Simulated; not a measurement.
System: In₂Ni₃S₂, space group R-3m (No. 166).

Structure:
```yaml
crystal:
  lattice:
    - [2.66006, 1.53579, 4.46419]
    - [-2.66006, 1.53579, 4.46419]
    - [0.00000, -3.07158, 4.46419]
  atoms:
    - { symbol: In, position: [0.50000, 0.50000, 0.50000] }
    - { symbol: In, position: [0.00000, 0.00000, 0.00000] }
    - { symbol: Ni, position: [0.50000, 0.00000, 0.00000] }
    - { symbol: Ni, position: [0.00000, 0.50000, 0.00000] }
    - { symbol: Ni, position: [0.00000, 0.00000, 0.50000] }
    - { symbol: S, position: [0.72149, 0.72149, 0.72149] }
    - { symbol: S, position: [0.27851, 0.27851, 0.27851] }
```

Input of one of the runs behind the figure:
```
crystal:
  lattice:
    - [2.6888421947, 1.5524037649, 4.4940345138]
    - [-2.6888421947, 1.5524037649, 4.4940345138]
    - [0.0, -3.1048075299, 4.4940345138]
  atoms:
    - { symbol: In, position: [0.5, 0.5, 0.5] }
    - { symbol: In, position: [0.0, 0.0, 0.0] }
    - { symbol: Ni, position: [0.5, 0.0, 0.0] }
    - { symbol: Ni, position: [0.0, 0.5, 0.0] }
    - { symbol: Ni, position: [0.0, 0.0, 0.5] }
    - { symbol: S, position: [0.72308081, 0.72308081, 0.72308081] }
    - { symbol: S, position: [0.27691919, 0.27691919, 0.27691919] }
basis:
  ecutwfc: 420
kpoints:
  mp_grid: { grid: [12, 12, 12] }
hamiltonian:
  xc: pbesol
scf:
  occupations: { method: gaussian, width: 0.1 }
output:
  forces: true
  stress: true
  eigenvalues: true
  write_density: true
  write_potential: true
  elf: true
  volumetric_format: npy
relax:
  adjacent_minimum: "off"
  f_tol: 0.005
  max_steps: 80
  cell: { stress_tol: 0.05 }
```

Launched with:
```bash
dft run input.yaml --threads 2 --pin off --max-ram 5120MiB --backend cpu --events-out ev --progress --plain --runs-dir out
```

Computed with an electronic-structure code: third-order Birch-Murnaghan fit to density functional energies at scaled volumes of the given relaxed cell, shape and atoms relaxed at each volume (as far as symmetry leaves them free); energies count from the fitted minimum; plane waves with PAW datasets, Γ-centred k mesh. Level: PBEsol, no spin polarisation.

wave cutoff 420 eV; k mesh 12×12×12; occupations Gaussian; smearing width 0.1 eV.

What does the calculation give for the energy above the minimum and pressure against volume? The volume takes the values 13.756, 14.225, 14.694, 15.163, 15.632, 16.101, 16.570, 17.195 Å³/atom.

A third-order Birch–Murnaghan fit gives V0 = 15.63 Å³/atom, B0 = 90.6 GPa and B′ = 5.7. The energy above the minimum is 84.6 meV/atom at volume 13.756 Å³/atom and 35.7 meV/atom at 17.195 Å³/atom; the lowest computed point is at volume 15.632 Å³/atom (0.0 meV/atom). The pressure falls from 16.60 GPa at volume 13.756 Å³/atom to −6.54 GPa at 17.195 Å³/atom, and changes sign near 15.63 Å³/atom. The solid is metallic at every point.

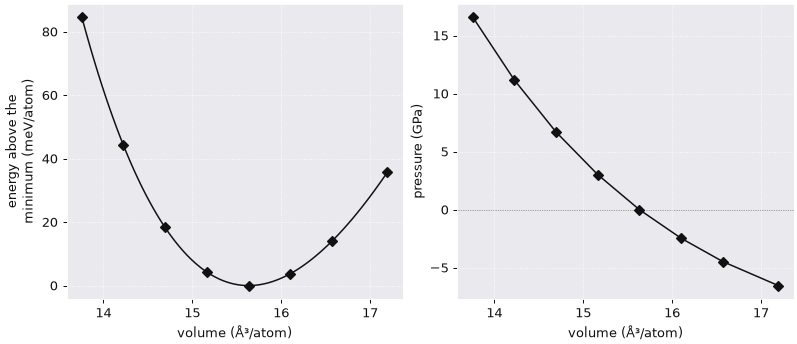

Limits of the calculation: no spin polarisation, a magnetic state may lie lower.

Wall times with 7 atoms in the input, where recorded: PBEsol fixed-volume relaxation (7 runs), 2.3 to 3.6 min each; PBEsol cell relaxation, 3.8 min. They ran on 2 threads of Arm Neoverse V2 or Intel Xeon Platinum 8488C (Sapphire Rapids). The times give a sense of scale, and aren't a controlled comparison. The hosts were shared, and the program was a development build.
